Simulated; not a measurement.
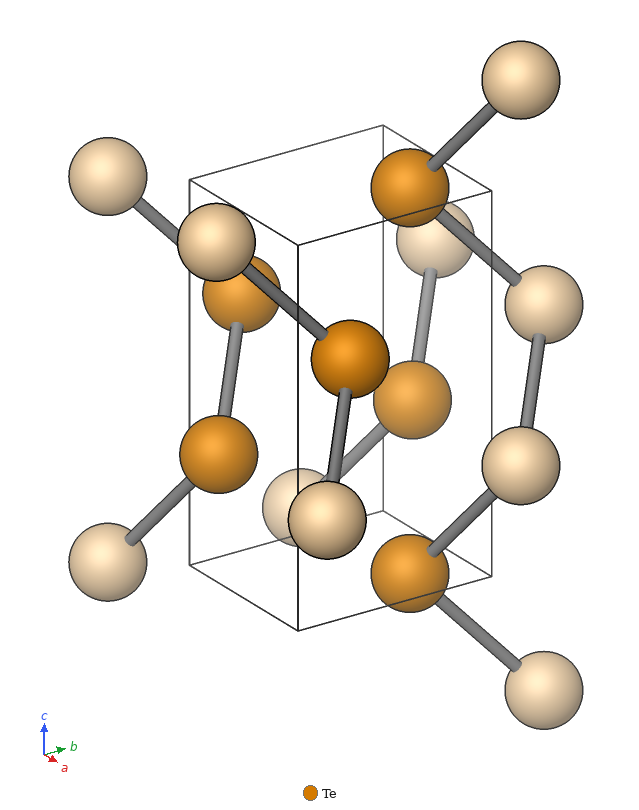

Ball-and-stick representation of a periodic structure, projected slightly off an axis. The frame is the conventional unit cell; atoms at its boundary are shown with their periodic copies. Bonded atoms from the next cells complete the picture, in fainter colours.

Te, space group P3_121 (No. 152), a = 4.471 Å, b = 4.471 Å, c = 5.788 Å, α = 90.00°, β = 90.00°, γ = 120.00°. The structure was taken from a structure listed in the Materials Project. The cell was then strained or its atoms displaced on purpose. An electronic-structure calculation with the program was run on it.

This one geometry was computed with an electronic-structure code (DFT, plane waves, PAW) at three levels of theory: PBE, HSE06 and r2SCAN.

> Which level gives the highest pressure at this volume, and what does that say about its equilibrium volume?

Highest: PBE (2.6 GPa), which points to the largest equilibrium volume. Lowest, with the smallest volume: HSE06 (0.8 GPa). Levels within 0.5 GPa of each other can't be told apart.

> How does the band gap change with the level of theory?

PBE: a gap of 0.28 eV, indirect; r2SCAN: a gap of 0.42 eV, indirect; HSE06: a gap of 0.72 eV, indirect.

> Collect the results in a table.

| level | cutoff (eV) | k-mesh of the run's cell | gap (eV) | pressure (GPa) |
| --- | --- | --- | --- | --- |
| PBE | 420 | 6×6×4 | 0.28 | 2.6 |
| HSE06 | 420 | 6×6×4 | 0.72 | 0.8 |
| r2SCAN | 500 | 6×6×4 | 0.42 | 2.0 |

Gaps are taken on the k-mesh, the band path or extra points of each run.

Wall time of the runs with 3 atoms in the input: PBE single point, 2.2 s; r2SCAN single point, 5.5 s; HSE06 single point, 1.9 min. They ran on 4 threads of Arm Neoverse V1. Launch command: `dft run input.yaml --threads 4 --pin off --max-ram 5529MiB --backend cpu --events-out ev --progress --plain --runs-dir out`. This isn't a like-for-like benchmark. The hosts were shared with other jobs. The program was a development build.
